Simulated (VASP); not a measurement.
```xyz
1
Lattice="1.5924 1.5257 1.5328 -1.6310 1.5829 -1.5514 -1.6604 -1.5443 1.6194" Properties=species:S:1:pos:R:3 pbc="T T T"
Al   -0.8495    0.7822    0.8004
```

Space group P-1; a structure from a database of computed crystals, not necessarily the ambient phase; changed on purpose from its base cell (cell strained at random at fixed volume); computed pressure about 2 GPa in this cell.

The calculation used Kohn-Sham DFT of a periodic cell, PBEsol, VASP PAW PBE potentials, recommended (VASP).

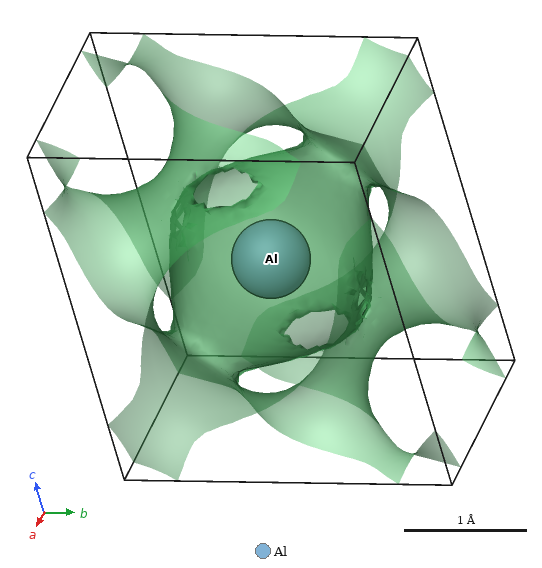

Al. Isosurface of the electron localisation function at 0.55 (green), seen at an oblique angle. Core shells and regions of very low density are left out.

Identify the bonds, lone pairs and shells in this picture.

The ELF exceeds this value in one network that runs through the whole crystal, counted in one cell of 1 atoms. Regions shared between cells count once. There are no localised bonds or lone pairs at this value.

Values along the shortest contacts:
Al–Al (2.69 Å): the ELF peaks at about 0.70 between the atoms. Al–Al (2.75 Å): the ELF peaks at about 0.65 between the atoms.

Run time: the PBEsol single point behind this took 45 s of wall time on one MPI rank of Intel Xeon Platinum 8259CL (Skylake/Cascade Lake). Command: `mpirun -np 1 vasp_std > vasp.out`. The host was shared with other jobs, which can slow a run.
